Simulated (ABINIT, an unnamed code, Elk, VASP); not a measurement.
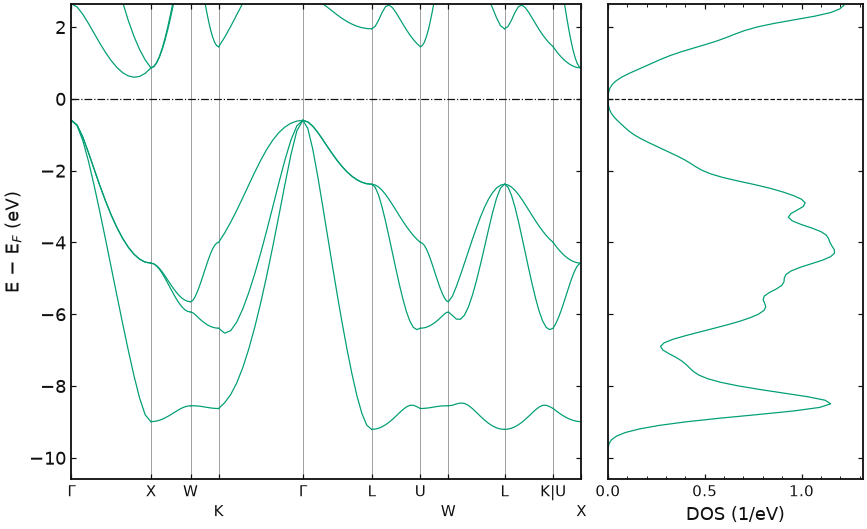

Band structure and density of states. Energies are counted from the Fermi level, put mid-gap where there is a gap. The DOS curve is built from the levels of the k mesh with Gaussians 0.55 eV wide, which also blur the band edges; ripples of that width can come from the mesh.

### Which of these calculations gave it?
A. fcc Rh, space group Fm-3m (No. 225), 1 atom in the primitive cell (cubic a = 3.796 Å); PBEsol
B. rocksalt InTe, space group Fm-3m, 2 atoms in the primitive cell (cubic a = 6.160 Å); PBE
C. rocksalt MgO, space group Fm-3m, 2 atoms in the primitive cell (cubic a = 4.194 Å); TB-mBJ
D. zincblende BAs, space group F-43m (No. 216), 2 atoms in the primitive cell (cubic a = 4.816 Å); PBE

D. The material is gapped. The gap along this path is 1.20 eV and indirect, from the valence-band top at Γ to the conduction-band bottom between Γ and X; the smallest direct gap is 3.25 eV, at Γ. Three bands meet at the valence-band top at Γ: it is triply degenerate (spin aside). The direct gaps are 5.45 eV at K, 4.33 eV at L and 5.45 eV at U. A face-centred cubic lattice: the path Γ–X–W–K–Γ–L–U–W–L–K|U–X runs through the special points of its Brillouin zone.

VASP 6.6.1; PBE, VASP PAW PBE potentials, release 64 (B, As), no spin polarisation, no spin-orbit coupling, 12×12×12 k mesh, 600 eV cutoff, Gaussian smearing of 0.02 eV.

Spin-orbit coupling is left out, which matters for As. LDA, GGA and most meta-GGA functionals understate gaps. The cell was derived from a database entry in an earlier step, so it needn't be the measured one.

Run time:

- VASP: 27 s of wall time on 2 cores (one MPI rank each) of an AMD EPYC 7R43 (Zen 3), started by `mpirun -np 2 vasp_std > vasp.out`.

The time is that of one run on a shared host, so it is rough.
